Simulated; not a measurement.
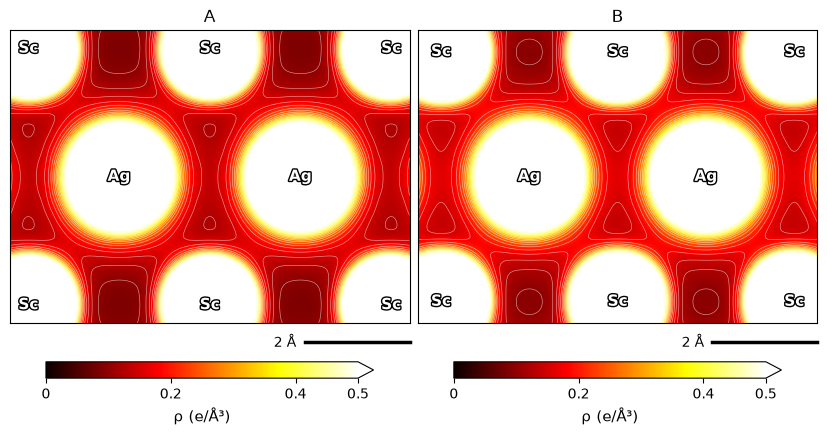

ScAg. The valence pseudo-density of two cells that differ in size, on the (101̄) plane of each (indices in the axes of the calculation cell), at one length scale and on one colour scale; one has 19.1 and the other 20.7 Å³ an atom.

These are results of DFT, PBEsol, PAW with the program's default frozen-core files, scalar-relativistic, not measurements.

Core electrons are frozen (PAW), and the valence fields are smoothed inside the atomic spheres.

Q: Which panel shows the smaller cell, and what does the compression change?

A: Panel B is the smaller cell, by 8 % in volume. From the larger cell to the smaller, Sc–Ag goes from 2.99 to 2.91 Å, and the density at its midpoint from 0.18 to 0.2 e/Å³; the pressure goes from −5 to 1.5 GPa.

Two timed runs behind this (inputs of 2 atoms) took 4.6 s of wall time each, on one thread of Arm Neoverse V1. The hosts were shared with other jobs. The program was a development build.
